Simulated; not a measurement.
The calculation's input:

```
crystal:
  lattice:
    - [5.0267385392, 0.0, 0.0]
    - [-2.5133692696, 4.4641492588, 0.0]
    - [0.0, 0.0, 25.2929273626]
  atoms:
    - { symbol: Si, position: [0.3169824282, 0.6339648563, 0.336062326] }
    - { symbol: O, position: [0.452439279, 0.404878558, 0.3414806985] }
    - { symbol: O, position: [0.5736164919, 0.9632104634, 0.3565934701] }
    - { symbol: O, position: [0.0107711844, 0.5215423687, 0.3717062416] }
    - { symbol: Si, position: [0.6462280352, 0.2924560704, 0.3771246141] }
    - { symbol: O, position: [0.5471045366, 0.2803116037, 0.4386345255] }
    - { symbol: Si, position: [0.6304941966, 0.273493211, 0.5007956328] }
    - { symbol: O, position: [0.7521905665, 0.0335973305, 0.5081864831] }
    - { symbol: O, position: [0.89862651, 0.6033780374, 0.5197612372] }
    - { symbol: O, position: [0.3227087489, 0.1744808926, 0.535677363] }
    - { symbol: Si, position: [0.9598012303, 0.9285448178, 0.5433060632] }
    - { symbol: "N", position: [0.6578419418, 0.2704854202, 0.5804706028] }
    - { symbol: "N", position: [0.6578419418, 0.2704854202, 0.6239610214] }
basis:
  ecutwfc: 420
kpoints:
  mp_grid: { grid: [6, 6, 1] }
hamiltonian:
  xc: pbe
scf:
  occupations: { method: gaussian, width: 0.05 }
output:
  forces: true
  eigenvalues: true
  write_density: true
  write_potential: true
  elf: true
  volumetric_format: npy
relax:
  adjacent_minimum: "off"
  f_tol: 0.03
  max_steps: 70
  constraints: [{ sites: [0, 1, 2, 3, 4] }]
efield:
  axis: 3
  dipole_correction: true
  ramp_width: 0.04
```

Run with:

```sh
dft run input.yaml --threads 2 --pin off --max-ram 5120MiB --backend cpu --events-out ev --progress --plain --runs-dir out
```

The fields are those of the run's last geometry, not of the input's.

Relaxed with some atoms held in place (force components of up to 0.6 eV/Å remain on those); the SCF solution may not be the lowest one.

Method: DFT PBE, scalar-relativistic, plane waves, PAW.

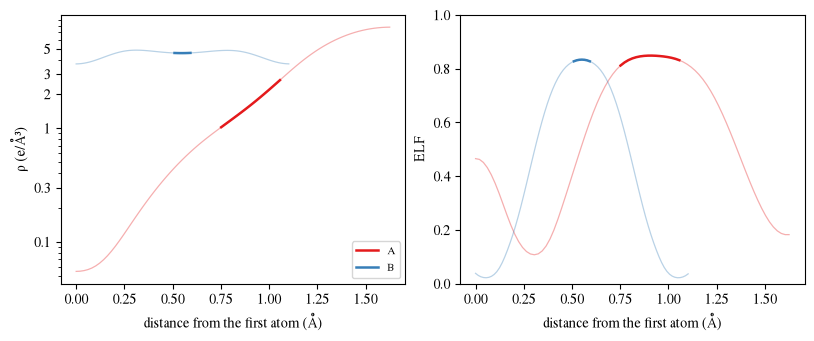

Si$_{4}$N$_{2}$O$_{7}$ (slab). Valence pseudo-density and ELF along straight lines between neighbouring atoms. Thin, pale parts lie inside the atomic spheres.

In a PAW calculation such maps are meaningful between the atoms, not at the nuclei.

Question: Which curve belongs to which contact (N–N and Si–O)? The first atom named is at distance zero.

Answer: Curve A: Si–O (1.63 Å): ρ at the midpoint is about 1.2 e/Å³; the ELF peaks at about 0.85 between the atoms. Curve B: N–N (1.10 Å): ρ is about 4.6 e/Å³ halfway; the ELF peaks at about 0.85 between the atoms.

Timing: the PBE relaxation behind this (13 atoms in its input) took 19 min of wall time on 2 threads of Arm Neoverse V2, with a peak memory of 0.91 GiB. The host was shared with other jobs. The program was a development build.
